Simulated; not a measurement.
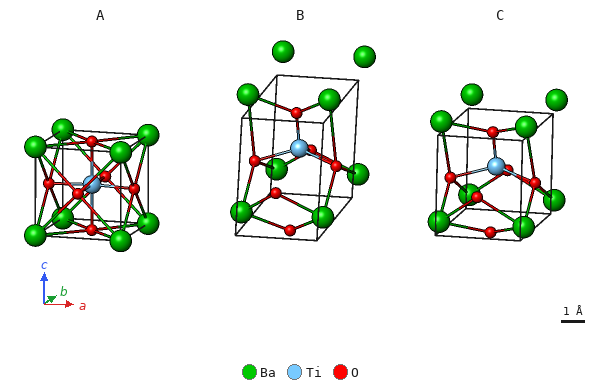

3 geometries from one relaxation of solid BaTiO3 (set up in Amm2), in shuffled order. A ball-and-stick model of the cell of the calculation, seen slightly off an axis.

Case: relaxed kmesh: [1, 1, 1] Gamma-centred.

The calculation used DFT r2SCAN, scalar-relativistic, plane waves, PAW. Set-up: plane-wave cutoff 500 eV; k-point mesh 1 × 1 × 1; occupations gaussian; smearing width 0.02 eV; no spin polarisation; cell and atoms relaxed; force threshold 0.01 eV/Å; at most 60 steps.

Q: Order the frames from highest to lowest energy.

A: A, C, B. They are steps 0, 6, 28, at +15.257 eV per cell of the calculation, +0.794 eV per cell of the calculation relative to the last. The energy falls by 15.257 eV per cell of the calculation in 24 accepted moves (28 points after the start). The largest force component goes from 22 to 0.0057 eV/Å. Pressure: 45.19 GPa at the start and −0.01 GPa at the end. The line search rejected the trial step at point 25 of the run, counted from 0. The SCF was repeated 3 times at an unchanged geometry on a basis and grid sized afresh for the cell, which shifted the energy by 0.201 eV per cell of the calculation at most. The largest move relative to the cell is that of the Ba atom, 1.26 Å along [0 1 1]. By element the largest moves are Ba 1.26 Å, O 0.73 Å, Ti 0.44 Å. The volume changes by +51.7 %, with a 3.984 → 3.804 Å (−4.5 %), b = c 4.018 → 5.239 Å (+30.4 %), α 89.8° → 69.1°. Among the contacts that change: Ba–O 2.891 → 5.882 Å, Ba–O 2.822 → 4.811 Å, Ba–Ti 3.437 → 5.412 Å, O–Ti 2.066 → 3.721 Å. Near contacts open, among them: Ba–O (2.82 → 4.81 Å), Ba–O (2.89 → 5.88 Å), O–Ti (2.07 → 3.72 Å). Among the angles between lasting bonds that change: Ba–O–Ba 178.2° → 124.4°, Ti–O–Ti 174.8° → 133.6°, O–Ti–O 174.8° → 133.6°. The space group stays Amm2 (No. 38).

The r2SCAN cell relaxation behind this (5 atoms in its input) needed 2.9 min of wall time on one thread of Intel Xeon at 2.5 GHz (Skylake/Cascade Lake), with a peak memory of 0.56 GiB. Command: `dft run input.yaml --threads 1 --pin off --max-ram 2560MiB --backend cpu --events-out ev --progress --plain --runs-dir out`. The host was shared with other jobs. The program was a development build.
